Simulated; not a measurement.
System: NiSb2.

```
Ni Sb
1.0
     5.18230    0.00000    0.00000
     0.00000    6.31680    0.00000
     0.00000    0.00000    3.84030
Ni Sb
2 4
Direct
  0.00000 0.00000 0.00000
  0.50000 0.50000 0.50000
  0.21890 0.35930 0.00000
  0.78110 0.64070 0.00000
  0.71890 0.14070 0.50000
  0.28110 0.85930 0.50000
```

Space group Pnnm; computed pressure about 3 GPa in this cell; computed without spin polarisation.

Level of theory: DFT PBE, scalar-relativistic, plane waves, PAW.

### What can the converged valence pseudo-density and electron localisation function tell about the bonding?

Ni–Sb (2.54 Å): ρ at the midpoint is about 0.43 e/Å³; the ELF reaches about 0.50 near the midpoint.

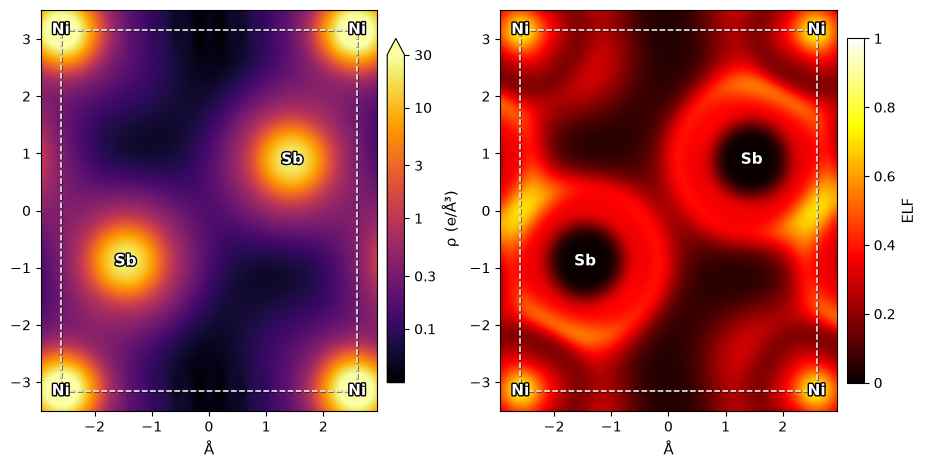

Computed valence pseudo-density and electron localisation function on the (001) plane of the conventional cell, in this order. 

In a PAW calculation such maps are meaningful between the atoms, not at the nuclei.

Time and hardware: the PBE single point behind this (6 atoms in its input) took 74 s (wall time) on one thread of Arm Neoverse V1, with a peak memory of 0.77 GiB. The host was shared, so the time is rough. The program was a development build.
